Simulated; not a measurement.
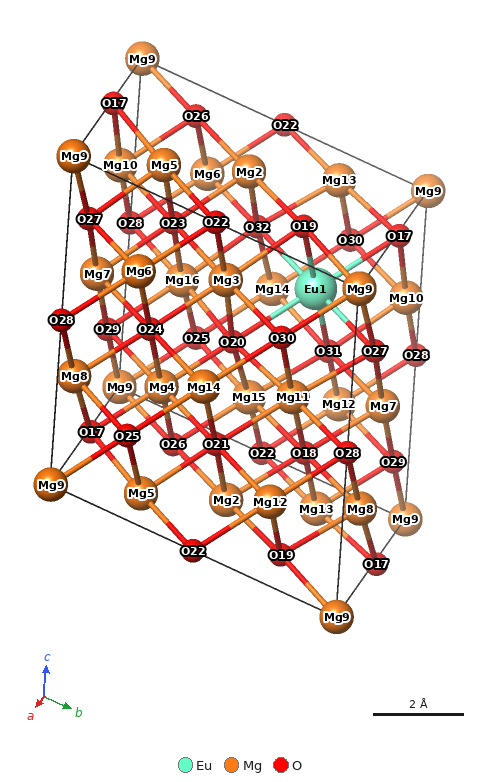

The structure as given in the input (ball-and-stick view of the cell of the calculation, seen slightly off an axis; atoms are numbered from 1 in the order of the input). An atom can appear more than once, as a periodic image. Near neighbours in the periodic cell (some may lie outside the picture): Eu has 6 O at 2.30 Å; Mg has 6 O at 1.95 to 2.17 Å; O has 1 Eu at 2.30 Å and 5 Mg at 1.95 to 2.17 Å; O has 6 Mg at 2.09 to 2.13 Å.

# What a change does: single-point calculation on EuMg15O16

System: EuMg15O16 (defect cell, 32 atoms in the cell, total charge +1).
Method of the first run: DFT PBE+U, scalar-relativistic, plane waves, PAW, Ueff = 6 eV on Eu f, spin-polarised.

The structure derives from a Materials Project entry. Text and figures count atoms from 1; the logs count them from 0 in places.

## Input file, the first run
```yaml
crystal:
  lattice:
    - [4.2535896643, 4.2535896643, 4.2535896643]
    - [-4.2535896643, 4.2535896643, -4.2535896643]
    - [-4.2535896643, -4.2535896643, 4.2535896643]
  atoms:
    - { symbol: Eu, position: [0.5, 0.75, 0.75], spin: 6.0 }
    - { symbol: Mg, position: [0.5, 0.4955011109, 0.0044988891] }
    - { symbol: Mg, position: [0.7544988891, 0.4955011109, 0.75] }
    - { symbol: Mg, position: [0.5, 0.25, 0.25] }
    - { symbol: Mg, position: [0.7544988891, 0.2589977783, 0.0044988891] }
    - { symbol: Mg, position: [0.0, 0.25, 0.75] }
    - { symbol: Mg, position: [0.5, 0.0044988891, 0.4955011109] }
    - { symbol: Mg, position: [0.7544988891, 0.0044988891, 0.2589977783] }
    - { symbol: Mg, position: [0.0089977783, 0.0044988891, 0.0044988891] }
    - { symbol: Mg, position: [0.2455011109, 0.0044988891, 0.75] }
    - { symbol: Mg, position: [0.7544988891, 0.75, 0.4955011109] }
    - { symbol: Mg, position: [0.0, 0.75, 0.25] }
    - { symbol: Mg, position: [0.2455011109, 0.75, 0.0044988891] }
    - { symbol: Mg, position: [-0.0089977783, 0.4955011109, 0.4955011109] }
    - { symbol: Mg, position: [0.2455011109, 0.4955011109, 0.2410022217] }
    - { symbol: Mg, position: [0.2455011109, 0.2410022217, 0.4955011109] }
    - { symbol: O, position: [0.5, 0.0202603615, 0.0202603615] }
    - { symbol: O, position: [0.5, 0.75, 0.25] }
    - { symbol: O, position: [0.7702603615, 0.75, 0.0202603615] }
    - { symbol: O, position: [0.5, 0.4797396385, 0.4797396385] }
    - { symbol: O, position: [0.75, 0.5, 0.25] }
    - { symbol: O, position: [0.0, 0.5, 0.0] }
    - { symbol: O, position: [0.5, 0.25, 0.75] }
    - { symbol: O, position: [0.75, 0.25, 0.5] }
    - { symbol: O, position: [0.0, 0.25, 0.25] }
    - { symbol: O, position: [0.25, 0.25, 0.0] }
    - { symbol: O, position: [0.7702603615, 0.0202603615, 0.75] }
    - { symbol: O, position: [0.0, 0.0, 0.5] }
    - { symbol: O, position: [0.25, 0.0, 0.25] }
    - { symbol: O, position: [0.0, 0.75, 0.75] }
    - { symbol: O, position: [0.2297396385, 0.75, 0.4797396385] }
    - { symbol: O, position: [0.2297396385, 0.4797396385, 0.75] }
  host:
    lattice:
      - [0.0, 2.1267948322, 2.1267948322]
      - [2.1267948322, 0.0, 2.1267948322]
      - [2.1267948322, 2.1267948322, 0.0]
    atoms:
      - { symbol: Mg, position: [0.0, 0.0, 0.0] }
      - { symbol: O, position: [0.5, 0.5, 0.5] }
total_charge: 1
basis:
  ecutwfc: 420
  xc_grid: 2
kpoints:
  mp_grid: { grid: [1, 1, 1], shift: [0.0, 0.0, 0.0] }
hamiltonian:
  xc: pbe
  hubbard: { sites: [{ species: Eu, l: f, u_eff: 6.0 }] }
scf:
  occupations: { method: gaussian, width: 0.02 }
output:
  forces: true
  stress: false
  eigenvalues: true
  populations: true
  hubbard: { sites: [{ species: Eu, l: f }] }
magnetization:
  spin_polarized: true
```

Launched with:
```bash
dft run input.yaml --threads 8 --pin off --max-ram 16384MiB --backend cpu --events-out ev --progress --plain --runs-dir out
```

Hardware: 8 threads of Intel Xeon @ 2.50GHz (Skylake/Cascade Lake), 189 GiB of memory available, shared host.

## Output, shortened to warnings, some set-up lines, iterations and results (the first run)
```
Basis set: ecut = 420 eV, 6051 PW (Γ), exchange–correlation on 100×100×100 points (8 copies of the dense FFT grid, shifted against one another)
Symmetry: 48 space group operations
k-points: 1
Initial density: superposition of atomic densities (chi_scale 0.1, normalization cell, long waves kept (reshape's long-wave potential 0.12 eV rms))
[...]
SCF iter   1: F=—  HF=-46754.414493 eV  |F-HF|=—  |Δ(HF+E_count)|=         —  Δρ=1.04e-1 (↑1.03e-1 ↓1.04e-1)  dr2=1.20e1  dr2_m=2.59e1  M=6.000 μB ∫|m|=6.974 μB  β_m=1.00  …
SCF iter   2: F=—  HF=-46745.572514 eV  |F-HF|=—  |Δ(HF+E_count)|=    8.84e0  Δρ=3.27e-2 (↑3.27e-2 ↓2.96e-2)  dr2=5.97e0  dr2_m=4.89e-1  M=6.000 μB ∫|m|=7.302 μB  β_m=1.00  …
SCF iter   3: F=—  HF=-46748.687679 eV  |F-HF|=—  |Δ(HF+E_count)|=    3.12e0  Δρ=2.50e-2 (↑2.50e-2 ↓7.45e-3)  dr2=2.50e0  dr2_m=4.13e-1  M=6.000 μB ∫|m|=6.564 μB  β_m=0.30  …
SCF iter   4: F=—  HF=-46751.710619 eV  |F-HF|=—  |Δ(HF+E_count)|=    3.02e0  Δρ=6.74e-3 (↑6.74e-3 ↓5.45e-3)  dr2=1.97e-1  dr2_m=2.15e-2  M=6.000 μB ∫|m|=6.950 μB  β_m=0.30  …
SCF iter   5: F=—  HF=-46753.692956 eV  |F-HF|=—  |Δ(HF+E_count)|=    1.98e0  Δρ=9.57e-3 (↑9.57e-3 ↓3.93e-3)  dr2=4.65e-1  dr2_m=4.05e-2  M=6.000 μB ∫|m|=7.343 μB  β_m=1.00  …
[... 47 lines ...]
SCF iter   2: F=—  HF=-46756.424923 eV  |F-HF|=—  |Δ(HF+E_count)|=   4.75e-5  Δρ=1.66e-5 (↑1.15e-5 ↓1.66e-5)  dr2=1.08e-6  dr2_m=9.40e-8  M=6.000 μB ∫|m|=6.220 μB  …
SCF iter   3: F=-46756.424971 eV  HF=-46756.424971 eV  |F-HF|=1.45e-8  |Δ(HF+E_count)|=   4.75e-5  Δρ=9.41e-7 (↑9.41e-7 ↓5.34e-7)  dr2=1.62e-8  dr2_m=2.49e-10  M=6.000 μB …
SCF iter   1: F=—  HF=-46756.424971 eV  |F-HF|=—  |Δ(HF+E_count)|=         —  Δρ=4.35e-7 (↑4.35e-7 ↓2.79e-7)  dr2=7.46e-10  dr2_m=7.37e-11  M=6.000 μB ∫|m|=6.220 μB  …
SCF iter   2: F=—  HF=-46756.424965 eV  |F-HF|=—  |Δ(HF+E_count)|=   6.13e-6  Δρ=2.71e-5 (↑2.71e-5 ↓2.19e-5)  dr2=5.46e-6  dr2_m=1.48e-7  M=6.000 μB ∫|m|=6.220 μB  …
SCF iter   3: F=-46756.424970 eV  HF=-46756.424971 eV  |F-HF|=3.73e-8  |Δ(HF+E_count)|=   5.98e-6  Δρ=2.48e-6 (↑2.48e-6 ↓8.03e-7)  dr2=3.05e-8  dr2_m=2.45e-9  M=6.000 μB …
an SCF along what the orbitals of the run's state read of its open shells (or to have them read: on a GPU, or by another smearing), with 42 of the crystal's symmetry operations given up, reached no lower state that the run goes on to. This is no proof of a minimum
SCF converged after 2 iterations
Magnetization: 6.0000 μB (134.0000 up, 128.0000 down)
Absolute magnetization: 6.2195 μB (∫|ρ↑−ρ↓|, with the PAW one-centre terms)
Spin contamination: 0.0221 ħ² per cell (⟨S²⟩ above its minimum at these occupations)
Per-site moments (μB) at R_I (Å): [(5.855851463122138, 0.9484007612857647), (0.00017665575057000113, 0.8616599588564694), (0.0001766557505700821, 0.8616599588564696), (-0.0004034536219118019, 0.8062049752379851), (0.0001719548081081216, 0.8616599588564694), (-0.0004034536219115221, …
Free energy (F): -46756.424971 eV
Harris-Foulkes:  -46756.424971 eV  (|F-HF|=3.13e-10)
Internal energy: -46756.424971 eV  (E = F + TS)
E sigma→0 (E₀):  -46756.424971 eV
Fermi energy:    9.754805 eV
--- Per-component energies (eV) ---
  E_band       = -4292.368631
  E_kinetic    = 4380.175026
  E_local      = -25709.490503  (includes V_loc(G=0)·N_el)
  E_nonlocal   = 2612.708294
  E_hartree    = 8966.017726
  E_xc         = -1834.999696
  E_vxc        = -2326.720551  (∫ρ·V_xc dr)
  E_hubbard    = 0.523478  (on-site DFT+U / exact-exchange correction)
  E_vhub       = -17.370386  (the Hubbard potential's part of the band-sum identity)
  E_paw        = -13272.300012  (= ΣΔE_a)
[...]
```

The input of the second run differs as follows (lines with − go, lines with + come):
```diff
-    - { symbol: O, position: [0.5, 0.0202603615, 0.0202603615] }
+    - { symbol: O, position: [0.5, 0.008505584, 0.008505584] }
-    - { symbol: O, position: [0.7702603615, 0.75, 0.0202603615] }
-    - { symbol: O, position: [0.5, 0.4797396385, 0.4797396385] }
+    - { symbol: O, position: [0.758505584, 0.75, 0.008505584] }
+    - { symbol: O, position: [0.5, 0.491494416, 0.491494416] }
-    - { symbol: O, position: [0.7702603615, 0.0202603615, 0.75] }
+    - { symbol: O, position: [0.758505584, 0.008505584, 0.75] }
-    - { symbol: O, position: [0.2297396385, 0.75, 0.4797396385] }
-    - { symbol: O, position: [0.2297396385, 0.4797396385, 0.75] }
+    - { symbol: O, position: [0.241494416, 0.75, 0.491494416] }
+    - { symbol: O, position: [0.241494416, 0.491494416, 0.75] }
-total_charge: 1
```

What does this change do to the results?

The total energies belong to different systems, so their difference says nothing on which is more stable or more accurate. The gap on the mesh goes from 1.83 to 0.60 eV. The net moment of the cell goes from 6.00 to 7.00 μB. The largest force goes from 1.767 to 2.769 eV/Å. A charged cell is computed with a uniform neutralising background, so its energy and pressure depend on the cell and aren't those of a real crystal. On the same kind of shared host the second run took about 0.12 times as long.

## Output, shortened to warnings, some set-up lines, iterations and results (the second run)
```
Basis set: ecut = 420 eV, 6051 PW (Γ), exchange–correlation on 100×100×100 points (8 copies of the dense FFT grid, shifted against one another)
Symmetry: 48 space group operations
k-points: 1
Initial density: superposition of atomic densities (chi_scale 0.1, normalization cell, long waves kept (reshape's long-wave potential 0.18 eV rms))
[...]
SCF iter   1: F=—  HF=-46743.093102 eV  |F-HF|=—  |Δ(HF+E_count)|=         —  Δρ=1.32e-1 (↑1.32e-1 ↓1.03e-1)  dr2=1.21e1  dr2_m=3.52e1  M=7.000 μB ∫|m|=7.266 μB  β_m=1.00  …
SCF iter   2: F=—  HF=-46734.219080 eV  |F-HF|=—  |Δ(HF+E_count)|=    8.87e0  Δρ=3.18e-2 (↑3.18e-2 ↓2.71e-2)  dr2=5.20e0  dr2_m=5.47e-1  M=7.000 μB ∫|m|=7.193 μB  β_m=1.00  …
SCF iter   3: F=—  HF=-46737.296490 eV  |F-HF|=—  |Δ(HF+E_count)|=    3.08e0  Δρ=9.02e-3 (↑9.02e-3 ↓8.29e-3)  dr2=5.68e-1  dr2_m=1.05e-2  M=7.000 μB ∫|m|=7.154 μB  β_m=0.30  …
SCF iter   4: F=—  HF=-46740.522920 eV  |F-HF|=—  |Δ(HF+E_count)|=    3.23e0  Δρ=4.17e-3 (↑3.69e-3 ↓4.17e-3)  dr2=6.97e-2  dr2_m=8.44e-3  M=7.000 μB ∫|m|=7.142 μB  β_m=0.30  …
SCF iter   5: F=—  HF=-46742.709001 eV  |F-HF|=—  |Δ(HF+E_count)|=    2.19e0  Δρ=3.13e-3 (↑2.65e-3 ↓3.13e-3)  dr2=9.85e-3  dr2_m=1.84e-2  M=7.000 μB ∫|m|=7.132 μB  β_m=0.30  …
[... 7 lines ...]
SCF iter  13: F=—  HF=-46744.365947 eV  |F-HF|=—  |Δ(HF+E_count)|=   1.24e-2  Δρ=1.87e-4 (↑1.87e-4 ↓1.02e-4)  dr2=1.84e-5  dr2_m=5.85e-5  M=7.000 μB ∫|m|=7.121 μB  β_m=0.82  …
SCF iter  14: F=—  HF=-46744.365974 eV  |F-HF|=—  |Δ(HF+E_count)|=   2.73e-5  Δρ=7.65e-5 (↑7.65e-5 ↓3.92e-5)  dr2=3.05e-5  dr2_m=2.14e-6  M=7.000 μB ∫|m|=7.121 μB  β_m=0.68  …
SCF iter  15: F=—  HF=-46744.365958 eV  |F-HF|=—  |Δ(HF+E_count)|=   1.66e-5  Δρ=1.69e-5 (↑1.69e-5 ↓7.65e-6)  dr2=3.17e-7  dr2_m=3.92e-7  M=7.000 μB ∫|m|=7.121 μB  β_m=0.71  …
SCF iter  16: F=-46744.365958 eV  HF=-46744.365958 eV  |F-HF|=1.21e-8  |Δ(HF+E_count)|=   1.40e-8  Δρ=2.32e-6 (↑2.32e-6 ↓1.40e-6)  dr2=1.56e-8  dr2_m=5.12e-9  M=7.000 μB …
SCF 1 converged in 16 iterations: F = -46744.365958 eV  dr2 = 1.56e-8
SCF converged after 16 iterations
Magnetization: 7.0000 μB (135.0000 up, 128.0000 down)
Absolute magnetization: 7.1219 μB (∫|ρ↑−ρ↓|, with the PAW one-centre terms)
Spin contamination: 0.0076 ħ² per cell (⟨S²⟩ above its minimum at these occupations)
Per-site moments (μB) at R_I (Å): [(6.504686027102738, 0.9071507612196439), (0.0006128583555384803, 0.8616599588564694), (0.0006128583555373272, 0.8616599588564696), (0.00010153697740073332, 0.847454975304106), (0.0006128583555382771, 0.8616599588564694), (0.00010153697740132826, …
Free energy (F): -46744.365958 eV
Harris-Foulkes:  -46744.365958 eV  (|F-HF|=1.21e-8)
Internal energy: -46744.365958 eV  (E = F + TS)
E sigma→0 (E₀):  -46744.365958 eV
Fermi energy:    12.914427 eV
--- Per-component energies (eV) ---
  E_band       = -4241.929368
  E_kinetic    = 4387.744875
  E_local      = -25809.732682  (includes V_loc(G=0)·N_el)
  E_nonlocal   = 2664.129346
  E_hartree    = 9034.101698
  E_xc         = -1837.407675
  E_vxc        = -2330.455055  (∫ρ·V_xc dr)
  E_hubbard    = 0.310230  (on-site DFT+U / exact-exchange correction)
  E_vhub       = -20.429638  (the Hubbard potential's part of the band-sum identity)
  E_paw        = -13300.272402  (= ΣΔE_a)
  E_vpaw       = -1201.434494  (= ΣTr[D̂ρ^β])
  E_aug_tail   = 0.039861  (compensation charges beyond the density's cutoff)
  E_ewald      = -21883.279210
  E_smearing   = -0.000000  (= −TS)
  E_closure    = 0.000000  (closes the sum)
  Σ components = -46744.365958   (vs F -46744.365958, Δ=0.00e0)
[...]
```

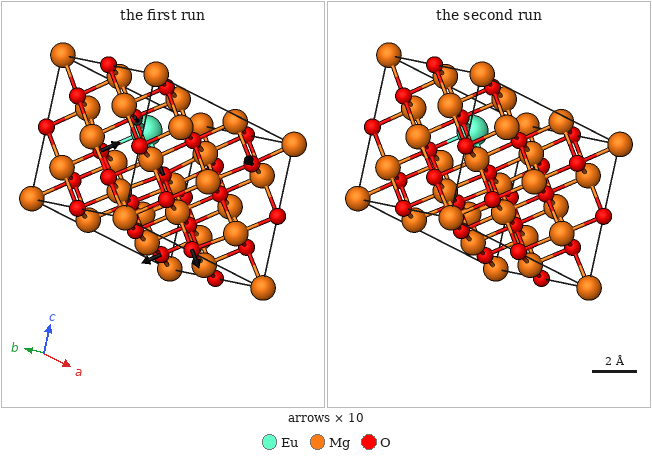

The two input geometries at one scale (ball-and-stick view of the cell of the calculation, seen at an oblique angle). The black arrows on the first give the shifts of the atoms relative to the cell, magnified 10 times. The largest moves, 0.10 Å, are those of O atoms. Mg and Eu stay in place. The lattice vectors keep their values. Among the contacts that change: Eu–O 2.299 → 2.199 Å, Mg–O 1.954 → 2.054 Å.

## The two runs side by side

```tsv
quantity	the first run	the second run
outcome	converged	converged
free energy per atom (eV)	−1461.1383	−1460.7614
gap on the mesh (eV)	1.83	0.60
net moment of the cell (μB)	6.00	7.00
absolute moment of the cell (μB)	6.22	7.12
largest force (eV/Å)	1.767	2.769
irreducible k-points	1	1
plane waves at Γ	6051	6051
SCF iterations	–	16
wall time (shared host)	81 s	9.7 s
```

For both runs: The k-point mesh is coarse (a preliminary or cheap run), so energies and forces are approximate. The electronic state found may not be the lowest one. Warnings: no lower state was ruled out. The mesh needn't hold the band edges, so the true gap of this method can differ. DFT+U on an f shell has many self-consistent states, and spin–orbit coupling is left out here. For the first run: The cell is charged and computed with a neutralising background, so its energy and pressure depend on the cell and aren't those of a real crystal.
